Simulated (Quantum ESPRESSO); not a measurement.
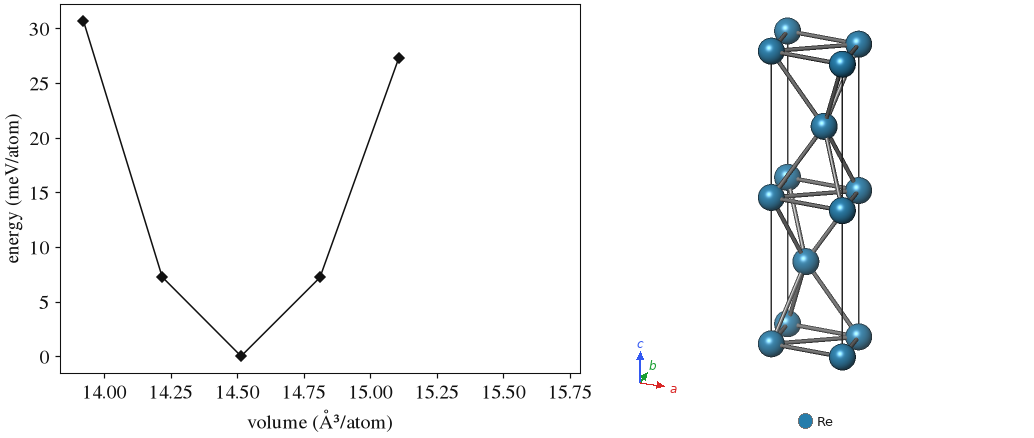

The plot gives the computed energy against volume for Re, space group P6_3/mmc (No. 194). The conventional cell is drawn beside the plot.

Cell as given: a = 2.766 Å, b = 2.766 Å, c = 8.939 Å, α = 90.00°, β = 90.00°, γ = 120.00°; 4 atoms.

How it was computed, with Quantum ESPRESSO 7.5: plane-wave DFT, spinors without magnetism; energies at scaled volumes of the given cell, shape and fractions fixed, counted from the fit's minimum, third-order Birch-Murnaghan fit. Level: PBEsol, spin-orbit coupling, no spin polarisation.

- k mesh: 4×4×1
- occupations: Fermi–Dirac
- smearing width: 0.05 eV
- potentials: PseudoDojo 0.4 FR PBEsol standard
- wave cutoff: 979.6 eV
- density cutoff: 3918 eV

The points at volume 15.40 Å³/atom and 15.70 Å³/atom are left out of the plot. What values does the calculation give there?

| volume (Å³/atom) | energy (meV/atom) |
| --- | --- |
| 15.40 | 59 |
| 15.70 | 101 |

Keep in mind: coarse k mesh; the atomic fractions, and in a volume scan the shape, are frozen while scaling, which makes layered, chain and framework solids too stiff.

Time and hardware: the PBEsol equation of state with spin-orbit coupling behind this (4 atoms in its input) took 9.2 min of wall time on one thread of Arm Neoverse V1. The command was `OMP_NUM_THREADS=1 pw.x -in pw.in > pw.out`. The host was shared, so the time is rough.
